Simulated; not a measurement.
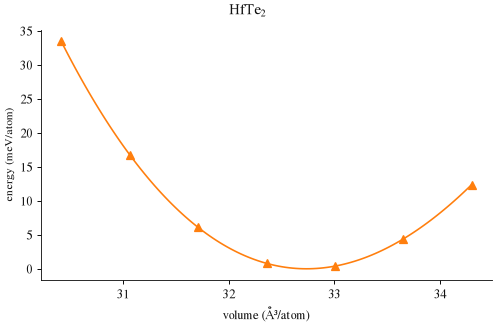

The figure shows the energy against volume for HfTe₂, space group P-3m1 (No. 164).

Starting cell:
```yaml
crystal:
  lattice:
    - [3.99240, 0.00000, 0.00000]
    - [-1.99620, 3.45752, 0.00000]
    - [0.00000, 0.00000, 7.03236]
  atoms:
    - { symbol: Hf, position: [0.00000, 0.00000, 0.00000] }
    - { symbol: Te, position: [0.66667, 0.33333, 0.75270] }
    - { symbol: Te, position: [0.33333, 0.66667, 0.24730] }
```

How it was computed, with an electronic-structure code: plane-wave DFT, no spin polarisation; energies at scaled volumes of the given cell, shape and fractions fixed, counted from the fit's minimum, third-order Birch-Murnaghan fit. Level: PBE.

k mesh 8×8×4; occupations Fermi–Dirac; smearing width 0.05 eV; potentials PseudoDojo stringent; wave cutoff 1796 eV; density cutoff 7184 eV.

From this curve and the settings, what does the calculation give for the pressure at the same points?

The pressure falls from 4.91 GPa at volume 30.42 Å³/atom to −2.44 GPa at 34.30 Å³/atom, and changes sign near 32.75 Å³/atom.

| volume (Å³/atom) | pressure (GPa) |
| --- | --- |
| 30.42 | 4.91 |
| 31.06 | 3.36 |
| 31.71 | 1.96 |
| 32.36 | 0.69 |
| 33.00 | −0.46 |
| 33.65 | −1.50 |
| 34.30 | −2.44 |

Limits of the calculation: the atomic fractions, and in a volume scan the shape, are frozen while scaling, which makes layered, chain and framework solids too stiff.

Run time: the PBE equation of state behind this (3 atoms in its input) took 4.9 min (wall time) on 2 threads of Arm Neoverse V1. The host was shared with other jobs. The program was a development build.
